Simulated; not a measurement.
System: SnAu₅, space group R32 (No. 155).

Starting cell:
```
Sn Au
1.0
     2.52310    1.45671    4.73897
    -2.52310    1.45671    4.73897
     0.00000   -2.91343    4.73897
Sn Au
1 5
Direct
  0.00000 0.00000 0.00000
  0.67036 0.67036 0.67036
  0.32964 0.32964 0.32964
  0.50000 0.17284 0.82716
  0.82716 0.50000 0.17284
  0.17284 0.82716 0.50000
```

How it was computed, with an electronic-structure code: harmonic phonon frequencies at the zone centre with atoms at rest in the given cell, without the long-range term of polar modes, the three translations left out, imaginary frequencies are negative; plane waves with PAW datasets, Γ-centred k mesh. Level: LDA, no spin polarisation.

```
       setting            value
   wave cutoff           420 eV
        k mesh         12×12×12
   occupations      Fermi–Dirac
smearing width          0.15 eV
      pressure            0 GPa
 phonon method  linear response
```

Describe the result: the zone-centre optical phonon frequencies (the three acoustic modes are left out).

No frequency is imaginary, so the structure is stable to these displacements (zone-boundary modes weren't tested here). The highest mode lies at 148.3 cm⁻¹. The optical modes lie at 43.1 (×2), 59.5, 62.0 (×2), 64.5, 91.0 (×2), 108.5 (×2), 115.7, 121.8, 124.1 (×2), 148.3 cm⁻¹.

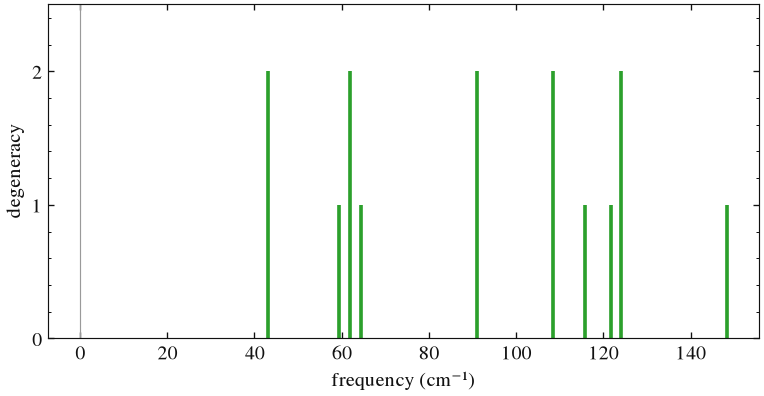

Limits of the calculation: metal sensitive to the k mesh.

The LDA phonon run behind this needed 23 min (wall time) on 4 threads of Intel Xeon 6975P-C (Granite Rapids), with a peak memory of 11 GiB. Launch command: `dft run input.yaml --threads 4 --pin off --max-ram 12288MiB --backend cpu --events-out ev --progress --plain --runs-dir out`. The host was shared, and the program was a development build.
